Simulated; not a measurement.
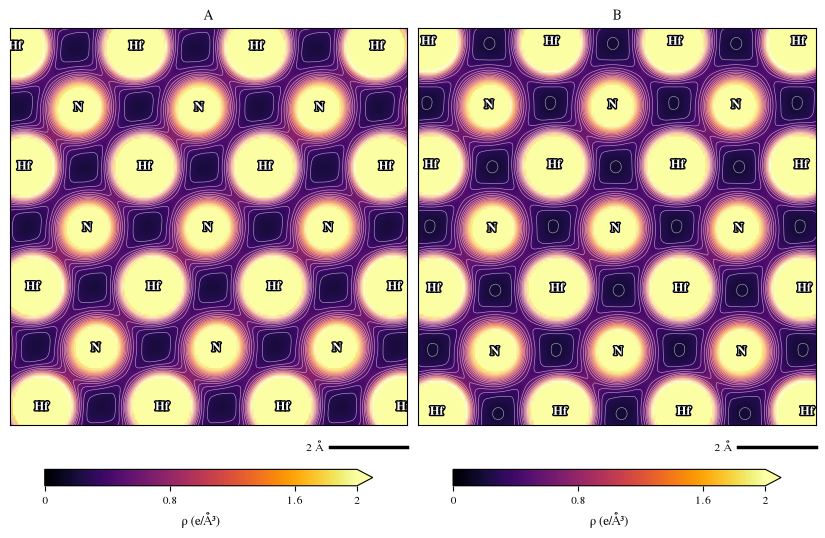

HfN. The valence electron density of two cells that differ in size and shape, on the (110) plane of each (indices in the axes of the calculation cell), at one length scale and on one colour scale; one has 10.9 and the other 11.5 Å³ an atom.

These are results of DFT PBE, scalar-relativistic, plane waves, PAW, not measurements.

Core electrons are frozen (PAW), and the valence fields are smoothed inside the atomic spheres.

**Which is the denser cell? Describe the effect of the change.**

Panel A is the smaller cell, by 5 % in volume. From the larger cell to the smaller, the shortest Hf–N contact goes from 2.16 to 2.08 Å, and the density at its midpoint from 0.62 to 0.75 e/Å³; Hf–Hf goes from 3.18 to 3.11 Å, and the density at its midpoint from 0.19 to 0.21 e/Å³; the pressure goes from 7 to 27 GPa.

PAW datasets: the set soft_1.

Two timed runs behind this (PBE single point; inputs of 2 atoms) took 22 s of wall time each, on one thread of Intel Xeon Platinum 8488C (Sapphire Rapids). The hosts were shared with other jobs. The program was a development build.
